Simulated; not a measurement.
# Single-point calculation, with input and output: EuCuSF (part 2 of 2)

The same run, continued: EuCuSF (16 atoms in the cell); DFT, PBE, plane waves, PAW, spin-polarised; cutoff 420 eV, 4×4×3 k-mesh, Gaussian smearing of 0.05 eV, collinear spins. The structure derives from an entry of the Crystallography Open Database. Some settings of this run were made unusual or wrong on purpose.

Geometry of the input (Å; fractional positions):
```
-2.7463  -2.7463  0.0000
2.7463  -2.7463  0.0000
0.0000  0.0000  6.0547
Eu 0.7500  0.2500  0.3232
Eu 0.2500  0.7500  0.3232
Eu 0.7500  0.7500  0.6768
Eu 0.2500  0.2500  0.6768
Cu -0.0000  0.5000  0.0000
Cu 0.5000  0.0000  0.0000
Cu 0.5000  0.5000  0.0000
Cu 1.0000  0.0000  0.0000
S  0.7500  0.2500  0.8346
S  0.2500  0.7500  0.8346
S  0.7500  0.7500  0.1654
S  0.2500  0.2500  0.1654
F  -0.0000  0.5000  0.5000
F  0.5000  0.0000  0.5000
F  1.0000  0.0000  0.5000
F  0.5000  0.5000  0.5000
```

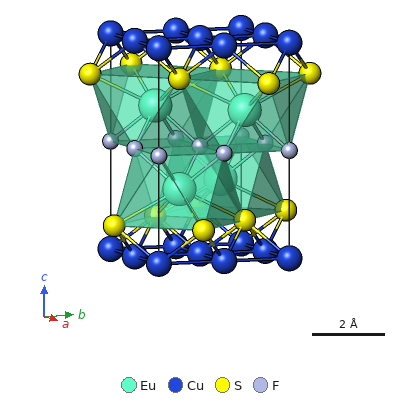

*The structure as given in the input (polyhedral view of the cell of the calculation, seen slightly off an axis; polyhedra are completed across the faces of the cell). An atom can appear more than once, as a periodic image.*

## Output, continued
```
--- Forces (eV/Å), atoms counted from 1 ---
  atom   1  Eu    -0.00000000    -0.00000000   -23.36193602
  atom   2  Eu    -0.00000000    -0.00000000   -23.36193602
  atom   3  Eu    -0.00000000     0.00000000    23.36193602
  atom   4  Eu    -0.00000000     0.00000000    23.36193602
  atom   5  Cu    -0.00000000     0.00000000     0.00000000
  atom   6  Cu    -0.00000000     0.00000000    -0.00000000
  atom   7  Cu     0.00000000     0.00000000     0.00000000
  atom   8  Cu     0.00000000     0.00000000    -0.00000000
  atom   9  S      0.00000000    -0.00000000   -29.23780244
  atom  10  S      0.00000000    -0.00000000   -29.23780244
  atom  11  S     -0.00000000    -0.00000000    29.23780244
  atom  12  S     -0.00000000     0.00000000    29.23780244
  atom  13  F     -0.00000000     0.00000000    -0.00000000
  atom  14  F     -0.00000000     0.00000000    -0.00000000
  atom  15  F     -0.00000000     0.00000000     0.00000000
  atom  16  F     -0.00000000     0.00000000     0.00000000
  max |Σ_I F_I| component: 7.11e-15 eV/Å
--- Stress (GPa, compression-positive) ---
      972.402833       0.000000       0.000000
        0.000000     972.402833       0.000000
        0.000000       0.000000     978.329699
  P = ⅓ Tr σ = 974.3785 GPa (9743.785 kbar)
--- Band table (eV; the first three rows and the last of 12) ---
  k-point 0 ↑: bands = ["-78.6614", "-78.5013", "-78.5013", "-78.3490", "-36.7590", "-36.7590", "-36.6053", "-36.5996", "-36.0311", "-35.8947", "-35.8947", "-35.7740", "-35.7255", "-35.7197", "-35.6244", "-35.6244", "-5.3250", "-2.3316", "-1.6626", "-1.6626", "4.8422", "4.8422", "7.0174", "8.2433", "14.3593", "14.3593", "15.5855", "15.6915", "15.6915", "16.2886", "16.3307", "17.3091", "19.1043", "19.1043", "19.5707", "19.6544", "20.5567", "21.4587", "21.4587", "23.8340", "25.1638", "25.8968", "26.1140", "26.1195", "26.1195", "26.5133", "26.5133", "26.6675", "26.6885", "26.8638", "27.4676", "27.9478", "27.9478", "28.4136", "29.0420", "29.0420", "29.6970", "29.7038", "29.7038", "30.4402", "30.4701", "30.7354", "30.7802", "30.7802", "30.8239", "31.6722", "31.6722", "31.9346", "31.9346", "32.4228", "32.7896", "33.2435", "33.2435", "33.4496", "34.0191", "34.8361", "36.3375", "36.7492", "36.8197", "37.1698", "37.1698", "37.6849", "37.6849", "38.7846", "39.2678", "39.5383", "39.5383", "39.6179", "39.7171", "39.8079", "39.8079", "40.0015", "40.0664", "40.1329", "40.1329", "40.3715", "40.4869", "40.7294", "40.7983", "40.7983", "40.8048", "40.8278", "40.8278", "41.1117", "41.1117", "41.3262", "41.4104", "41.4729", "41.4729", "41.5386", "42.2999", "42.5622", "43.2650", "45.0298", "45.1538", "45.5223", "45.8306", "45.9911", "45.9911", "46.0100", "48.7439", "49.0122", "49.0122", "49.1894", "50.1153", "50.1153", "50.5682", "50.6168", "51.5315", "51.5315", "51.9846", "52.7027", "52.9929", "52.9929", "53.5471", "53.5472"]
  k-point 1 ↑: bands = ["-78.6614", "-78.5013", "-78.5013", "-78.3491", "-36.7590", "-36.7590", "-36.6053", "-36.5996", "-36.0311", "-35.8947", "-35.8947", "-35.7740", "-35.7255", "-35.7197", "-35.6244", "-35.6244", "-5.3094", "-2.3712", "-1.6624", "-1.6624", "4.8441", "4.8441", "7.1767", "8.2412", "14.2421", "14.2421", "14.5691", "15.7309", "15.7309", "16.2579", "16.6172", "17.5946", "19.4996", "19.4996", "19.7906", "20.5322", "20.7369", "21.4479", "21.4479", "23.0612", "24.7277", "24.7277", "25.0018", "25.4356", "25.7116", "26.1698", "26.4817", "27.1718", "27.1718", "27.5297", "28.1394", "28.1394", "28.3498", "28.8957", "29.0342", "29.0342", "29.6632", "29.6632", "29.7535", "30.1559", "30.4957", "30.5260", "30.6869", "30.6869", "30.8496", "31.7310", "31.7310", "32.1378", "32.5994", "32.5994", "32.7818", "33.6886", "33.6886", "33.8934", "34.1642", "34.9612", "35.9144", "36.0704", "36.0704", "36.6254", "36.6953", "37.9976", "37.9976", "38.9432", "38.9947", "39.1859", "39.5357", "39.5357", "39.5478", "39.8011", "39.8011", "40.0544", "40.0544", "40.1374", "40.3347", "40.5547", "40.5675", "40.6468", "40.7750", "40.7993", "40.7993", "40.8500", "40.8500", "41.0743", "41.0743", "41.2023", "41.2058", "41.4725", "41.4725", "41.5155", "42.6875", "42.6979", "43.8782", "43.9566", "45.0096", "45.4856", "46.5023", "46.5023", "46.6165", "47.3564", "48.1924", "48.8912", "48.8912", "49.4158", "49.4158", "49.4925", "50.1553", "51.1622", "51.3392", "51.3392", "51.3917", "51.8587", "52.7291", "52.7291", "53.3256", "53.6098"]
  k-point 2 ↑: bands = ["-78.6150", "-78.5487", "-78.4572", "-78.3941", "-36.7135", "-36.6488", "-36.4606", "-36.3201", "-36.0316", "-35.9912", "-35.9351", "-35.9148", "-35.8596", "-35.8096", "-35.6936", "-35.6531", "-4.5281", "-3.1066", "-2.0896", "-1.8060", "5.4753", "6.1285", "6.7640", "6.9434", "13.8092", "14.4106", "14.8819", "14.9417", "15.7404", "16.7209", "17.4661", "17.8523", "18.3117", "19.3663", "19.6258", "20.8789", "20.9283", "21.4720", "22.0323", "22.9334", "25.4430", "25.5545", "26.0105", "26.0572", "26.3227", "26.4545", "26.6217", "26.8137", "26.8819", "27.4587", "27.5136", "27.6641", "28.4467", "28.6770", "28.7028", "28.8630", "29.2059", "29.6113", "30.0948", "30.2593", "30.2825", "30.7271", "31.0112", "31.1816", "31.2300", "31.5557", "31.6694", "31.8256", "31.9692", "32.1937", "32.8077", "32.8301", "33.7879", "33.7902", "34.2300", "34.6462", "36.0521", "36.3330", "36.5739", "36.9382", "37.6015", "37.8192", "37.9078", "38.5551", "39.4367", "39.4497", "39.5150", "39.6360", "39.7154", "39.9392", "39.9427", "39.9614", "39.9820", "40.2525", "40.2916", "40.3366", "40.3488", "40.5899", "40.6412", "40.6414", "40.8441", "40.8491", "40.9393", "40.9987", "41.1685", "41.2052", "41.3659", "41.4250", "41.5678", "41.7530", "41.7570", "42.0609", "42.8304", "43.4462", "44.8839", "45.1763", "45.2715", "46.4636", "46.9058", "46.9290", "47.4351", "47.5681", "48.3709", "48.4422", "48.6114", "49.2764", "49.7302", "49.9020", "50.6856", "51.3421", "51.3423", "51.4680", "52.0561", "52.8552", "52.9492", "53.2109"]
  k-point 5 ↓: bands = ["-78.5643", "-78.4988", "-78.4988", "-78.4348", "-36.4126", "-36.4126", "-36.3709", "-36.3368", "-36.0074", "-35.9724", "-35.9552", "-35.9418", "-35.9418", "-35.8998", "-35.8998", "-35.8484", "-2.0968", "-0.7626", "-0.7626", "-0.1377", "6.6111", "6.7525", "6.7525", "7.6928", "15.5243", "15.9869", "15.9869", "16.4833", "17.5338", "17.5338", "17.9447", "18.8998", "20.2928", "20.2928", "20.4523", "20.8781", "21.2131", "22.0706", "22.7671", "22.7671", "26.2405", "26.2405", "26.4080", "26.5211", "26.6248", "26.9791", "26.9791", "27.5623", "27.5623", "27.6907", "27.8663", "28.0107", "28.6222", "28.8915", "28.9321", "28.9321", "29.8830", "29.8830", "29.9436", "30.3764", "30.4403", "30.8020", "30.8020", "31.0364", "31.0892", "31.3933", "31.8103", "31.8103", "33.0309", "33.2977", "33.2977", "33.6170", "34.8690", "34.8690", "35.1467", "36.1227", "37.0145", "37.0145", "37.3042", "37.5147", "38.0482", "38.2730", "39.0722", "39.0722", "40.9039", "41.6641", "41.6641", "41.7532", "42.8858", "43.1741", "43.2639", "43.2639", "43.6891", "43.7503", "43.7503", "44.1030", "44.2226", "44.2226", "44.2354", "44.4730", "44.5619", "44.6838", "44.6838", "44.6870", "44.8180", "45.0801", "45.1638", "45.1638", "45.3744", "45.4996", "45.4996", "45.5699", "46.0319", "46.0326", "46.2114", "46.2114", "46.9206", "47.2958", "47.2958", "47.6137", "48.0530", "48.2044", "48.2044", "48.2994", "48.9386", "49.9512", "50.4980", "50.4980", "50.8276", "51.3009", "51.3586", "51.4107", "51.4107", "53.2370", "53.2370", "54.0037"]
```

## Outcome

- outcome: converged
- space group (tolerance 0.01 Å): P4/nmm (129)
- electrons treated: 196
- free energy: −68227.1015 eV
- Fermi energy: 41.867 eV
- gap on the k-point mesh: none (metallic)
- net moment of the cell: 23.85 μB
- integrated absolute moment: 24.11 μB
- pressure: 974.38 GPa
- largest force (length of the vector): 29.238 eV/Å
- wall time: 4.6 s (CPU time 33 s)
- peak memory: 0.78 GiB

## What went wrong

A setting was made wrong on purpose: a lattice far too small (`crystal.lattice`). The atoms are squeezed together and the pressure is enormous. The program still converged; that alone doesn't make its numbers results for the intended system.

Hardware used: 8 threads of Arm Neoverse V1. The host was shared, and the program was a development build.
